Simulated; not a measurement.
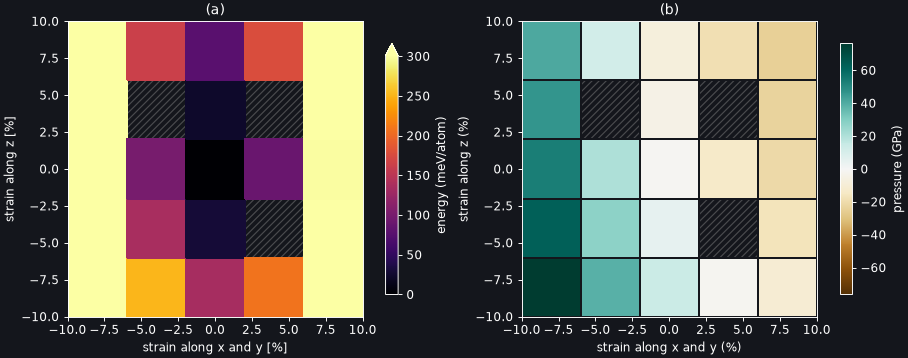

TaO2F (P4/mmm, No. 123; 4 atoms in the cell). 
- The cell is strained homogeneously, by one strain along x and y and another along z, with fractional coordinates fixed (x along [1 0 0], z along [0 0 1] of the conventional cell).
- The first coordinate is: strain along x and y; the second: strain along z.
- The grid has 5 × 5 points. At 3 points there is no value.
- Energies: meV/atom, counted from the lowest grid point.
- The reference cell is the one listed in the database, not relaxed at this level.
- All numbers below come from DFT PBE, scalar-relativistic, plane waves, PAW. Settings: cutoff 420 eV, k-mesh 8×8×8, gaussian smearing 0.05 eV, no spin polarisation.

Panel (a) is the energy and panel (b) the computed pressure on the same grid.

Drawn: one coloured cell a grid point, one colour for all values above the top of the scale, hatched blanks where no value was computed.

**How does the pressure vary over the map, and what is it at the lowest grid point?**

It runs from −25 GPa at strain along x and y = 8 %, strain along z = 8 % to 76 GPa at strain along x and y = −8 %, strain along z = −8 %. At the lowest grid point, strain along x and y = 0 %, strain along z = 0 %, it is −1 GPa.
